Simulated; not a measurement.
A series of calculations on SnO

### Relaxation

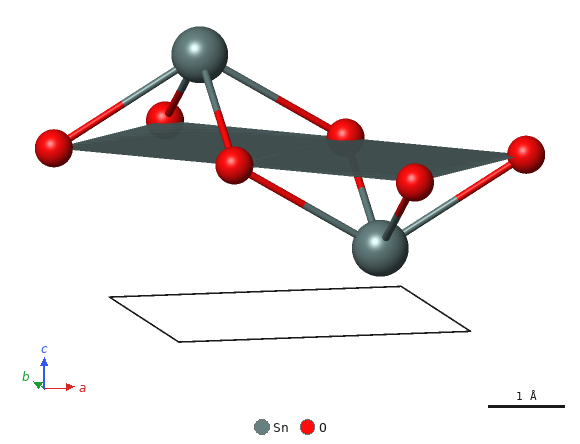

Starting structure of a slab of composition SnO. Style: polyhedral. Shown: the cell of the calculation, outlined in the plane, without the vacuum, slightly off an axis.

Level of theory: DFT PBE+D3(BJ), scalar-relativistic, plane waves, PAW; settings changed.

Input
```yaml
crystal:
  lattice:
    - [3.9733815012, -1.50077e-05, 0.0]
    - [1.50821e-05, 3.9733815012, 0.0]
    - [0.0, 0.0, 30.634924385]
  atoms:
    - { symbol: Sn, position: [0.7499972365, 0.2500027635, 0.4614157227] }
    - { symbol: O, position: [0.2499972364, 0.2500027636, 0.5] }
    - { symbol: O, position: [0.7499972365, 0.7500027636, 0.5] }
    - { symbol: Sn, position: [0.2499972364, 0.7500027635, 0.5385842773] }
  periodic: [true, true, false]
basis:
  ecutwfc: 420
kpoints:
  mp_grid: { grid: [6, 6, 1] }
hamiltonian:
  xc: pbe
  dispersion: d3bj
scf:
  occupations: { method: gaussian, width: 0.02 }
output:
  forces: true
  eigenvalues: true
  stress: true
relax:
  adjacent_minimum: "off"
  f_tol: 0.05
  max_steps: 40
  max_displacement: 0.5
```

Launched with:
```bash
dft run input.yaml --threads 2 --pin off --max-ram 5120MiB --backend cpu --events-out ev --progress --plain --runs-dir out
```

Predict the outcome.

Answer. The largest moves, 0.052 Å, are those of Sn1 and Sn4. Sn4 goes along the normal (−c). O stays in place. The cell stays as it was. Near-neighbour distances that change, for instance: O2–Sn4 2.312 → 2.285 Å. Among the angles between lasting bonds that change: O2–Sn1–O2 118.5° → 120.8°, Sn1–O3–Sn1 118.5° → 120.8°. The energy falls by 40.1 meV per cell of the calculation in 1 accepted move (2 points after the start). Largest force component: 0.77 eV/Å at the start, 0.011 eV/Å at the end. The line search rejected the trial step at point 1 of the run, counted from 0. Cost: 23 s on 2 threads of Arm Neoverse N1 (shared host), peak memory 0.62 GiB.

History of the run:

```tsv
step	E − E(0), meV/atom	largest force component, eV/Å	note
0	0.00	0.7696	
1	1.45	0.8398	rejected
2	-10.01	0.0109
```

After the run, drawn alike:

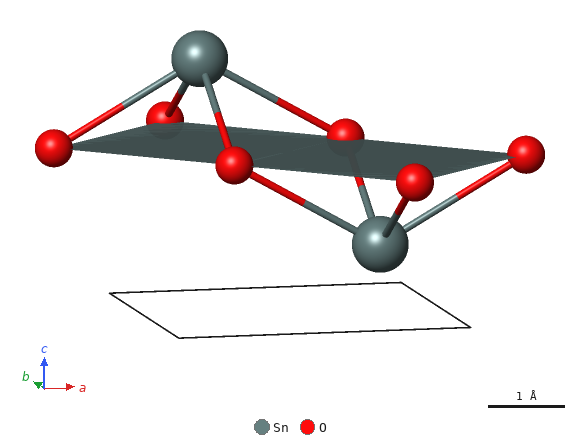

### Relaxation

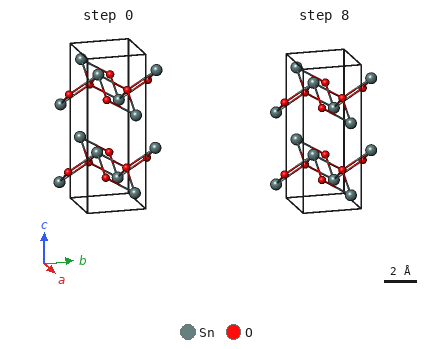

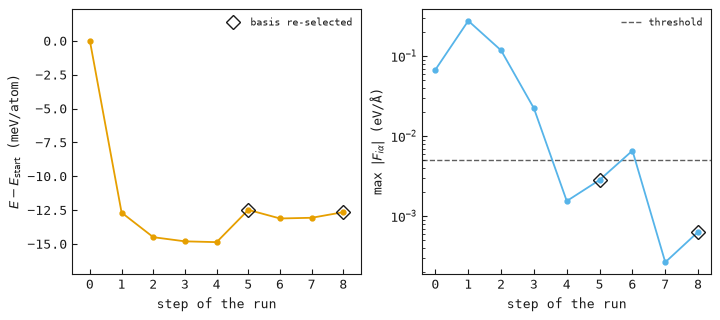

First and last geometry of a relaxation of crystalline SnO (set up in Cmce), with the history of the run. A ball-and-stick model of the cell of the calculation, seen slightly off an axis.

Theory: DFT PBE+D3(BJ), scalar-relativistic, plane waves, PAW.

The input:
```yaml
crystal:
  lattice:
    - [2.736912, -2.737796, 0.0]
    - [2.736912, 2.737796, 0.0]
    - [0.0, 0.0, 10.22196]
  atoms:
    - { symbol: Sn, position: [0.736547, 0.263453, 0.863858] }
    - { symbol: Sn, position: [0.263453, 0.736547, 0.136142] }
    - { symbol: Sn, position: [0.763453, 0.236547, 0.363858] }
    - { symbol: Sn, position: [0.236547, 0.763453, 0.636142] }
    - { symbol: O, position: [0.261944, 0.238056, 0.25] }
    - { symbol: O, position: [0.738056, 0.761944, 0.75] }
    - { symbol: O, position: [0.238056, 0.261944, 0.75] }
    - { symbol: O, position: [0.761944, 0.738056, 0.25] }
basis:
  ecutwfc: 420
kpoints:
  mp_grid: { grid: [10, 10, 4] }
hamiltonian:
  xc: pbe
  dispersion: d3bj
scf:
  occupations: { method: gaussian, width: 0.02 }
output:
  forces: true
  stress: true
  eigenvalues: true
  write_density: true
  write_potential: true
  elf: true
  volumetric_format: npy
relax:
  adjacent_minimum: "off"
  f_tol: 0.005
  max_steps: 80
  cell: { stress_tol: 0.05 }
```

Run as
```bash
dft run input.yaml --threads 2 --pin off --max-ram 5120MiB --backend cpu --events-out ev --progress --plain --runs-dir out
```

Did the run converge, and what did it change?

Answer. It converged. The energy falls by 12.6 meV per atom in 6 accepted moves (8 points after the start). The largest force component goes from 0.068 to 0.00064 eV/Å. The pressure goes from −2.17 to −0.02 GPa. At 2 points the geometry stayed and the basis and grid were re-selected for the new cell (energy shift of 2.4 meV per atom at most each time). The largest moves relative to the cell, 0.10 Å, are those of Sn1, Sn2, Sn3 and Sn4. Sn4 goes along [2 −2 −1]. By element the largest moves are Sn 0.10 Å, O 0.06 Å. The drawn cell changes as follows: a = b 3.871 → 3.837 Å (−0.9 %), c 10.222 → 9.527 Å (−6.8 %); the volume changes by −8.4 %. Near-neighbour distances that change, for instance: Sn1–O6 2.264 → 2.241 Å. The space group (tolerance 0.01 Å) goes from Cmce (No. 64) to P4/nmm (No. 129). The run took 6.1 min on 2 threads of Arm Neoverse N1 (shared host), peak memory 0.77 GiB.

### A change

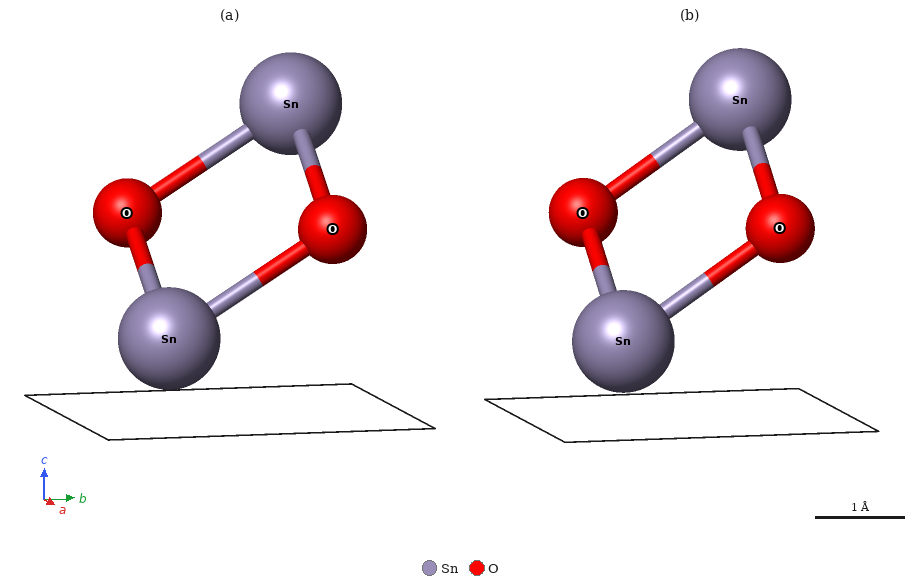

Left: a slab of composition SnO (cut from the P4/nmm phase). Right: the same structure after one change, at the same scale. Style: ball-and-stick. Shown: the cell of the calculation, outlined in the plane, without the vacuum, slightly off an axis.

These are results of DFT PBE+D3(BJ), scalar-relativistic, plane waves, PAW, not measurements. Settings: plane-wave cutoff 420 eV; k-point mesh 6 × 6 × 1; occupations gaussian; smearing width 0.02 eV; no spin polarisation.

**What was changed?**

The sheet is strained in its plane (biaxially) by −4.0 %. The atoms are relaxed.

**How do the computed properties respond?**

In the plane the drawn cell goes a 3.821 → 3.668 Å (−4.0 %), b 3.821 → 3.668 Å (−4.0 %). The largest moves relative to the cell and the layer's centre, 0.047 Å, are those of Sn atoms. O stays in place. Near-neighbour distances before and after: O–Sn 2.246 → 2.208 Å. The space group stays P4/nmm (No. 129). Energy change: +30.6 meV per atom.
